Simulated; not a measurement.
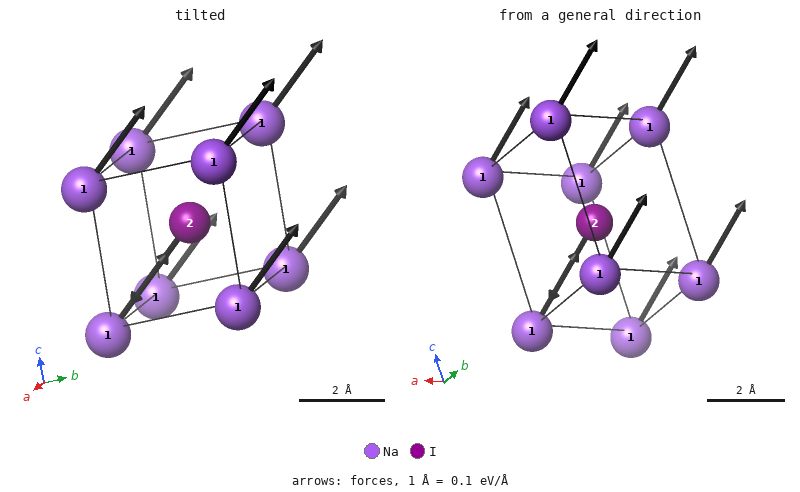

Structure drawing (spheres-only), viewed slightly off an axis and from a general direction. The simulation cell is drawn as a box. The arrows are the computed forces on the atoms.

System: NaI. Electronic-structure method: unnamed code, DFT PBE, scalar-relativistic, plane waves, PAW. Parameters: plane waves up to 420 eV, a 6×6×6 k-point mesh, Gaussian smearing of 0.05 eV, no spin polarisation.

Question: Are the forces small enough to call this converged?

Answer: No. The atoms still feel forces of up to about 0.21 eV/Å, far above a usual threshold of 0.01 to 0.03 eV/Å.

Question: Which atom has the biggest force on it?

Answer: Na1 and I2, about 0.21 eV/Å.

The structure comes from a structure as deposited in the Crystallography Open Database. The cell was then strained or its atoms displaced on purpose. A calculation with the program used it as input.

Cost: the PBE single point behind this (2 atoms in its input) took 4.1 s on one thread of Arm Neoverse V2, with a peak memory of 0.33 GiB. The host was shared with other jobs. The program was a development build.
